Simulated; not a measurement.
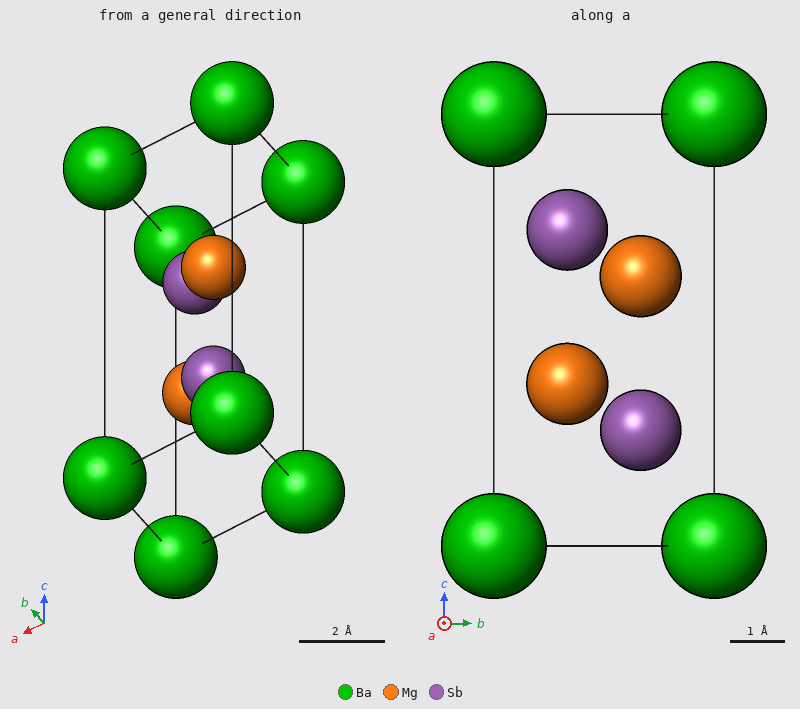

Crystal structure, spheres-only style, seen from a general direction and along the a axis. The conventional unit cell is drawn as a box.

Lattice: a = 4.77 Å, b = 4.77 Å, c = 8.10 Å, α = 90.00°, β = 90.00°, γ = 120.00°.

> Count the atoms and give the formula.

BaMg₂Sb₂. The cell holds 1 Ba, 2 Mg, 2 Sb, counting shared atoms by their share.

> Determine the space group.

P-3m1 (No. 164), with Ba on 1a, Mg on 2d and Sb on 2d.

> Which prototype does it follow?

CaAl₂Si₂ type.

Starting structure: a structure as deposited in the Crystallography Open Database. Earlier steps of the study may have refined or changed the cell and positions. It was run through an electronic-structure code as a DFT input.

The PBE single point behind this (5 atoms in its input) took 4.4 s on one thread (processor not recorded). The program was a development build.
